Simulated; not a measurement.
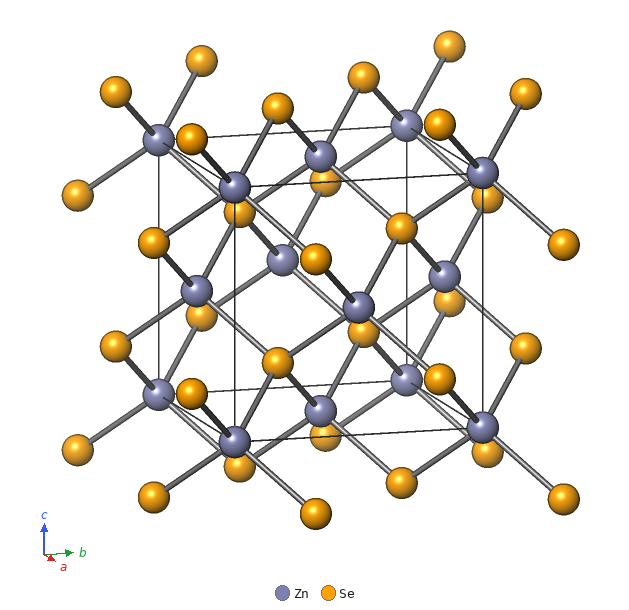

A ball-and-stick rendering, viewed slightly off an axis. Atoms at the boundary of the conventional unit cell (the box) are drawn once for each face, edge or corner they touch. Atoms of adjacent cells appear where they bond to atoms in the box.

ZnSe, zinc blende (sphalerite type), space group F-43m (No. 216), a = 5.665 Å, b = 5.665 Å, c = 5.665 Å, α = 90.00°, β = 90.00°, γ = 90.00°. Source of the structure: a structure as deposited in the Crystallography Open Database. Earlier steps of the study may have refined or changed the cell and positions. It was run through an electronic-structure code as a DFT input.

This one geometry was computed with an electronic-structure code (DFT, plane waves, PAW) at three levels of theory: HSE06, PBEsol and PBE. It was relaxed beforehand with r2SCAN.

Question: Which level gives the highest pressure at this volume, and what does that say about its equilibrium volume?

Answer: Highest: PBE (2.2 GPa), which points to the largest equilibrium volume. Lowest, with the smallest volume: PBEsol (-1.0 GPa). Levels within 0.5 GPa of each other can't be told apart.

Question: How does the band gap change with the level of theory?

Answer: PBEsol: a gap of 1.17 eV, direct; PBE: a gap of 1.29 eV, direct; HSE06: a gap of 2.44 eV, direct.

Question: Collect the results in a table.

Answer:
| level | cutoff (eV) | k-mesh of the run's cell | gap (eV) | pressure (GPa) |
| --- | --- | --- | --- | --- |
| HSE06 | 420 | 4×4×4 | 2.44 | 1.6 |
| PBEsol | 420 | 6×6×6 | 1.17 | -1.0 |
| PBE | 420 | 6×6×6 | 1.29 | 2.2 |

Gaps are taken on the k-mesh, the band path or extra points of each run.

Wall-clock times with 2 atoms in the input: PBE single point, 1.3 s; PBEsol single point, 1.4 s; HSE06 single point, 10 s. They ran on 4 threads of Arm Neoverse N1. Launch command: `dft run input.yaml --threads 4 --pin off --max-ram 3686MiB --backend cpu --events-out ev --progress --plain --runs-dir out`. This isn't a like-for-like benchmark. The hosts were shared with other jobs. The program was a development build.
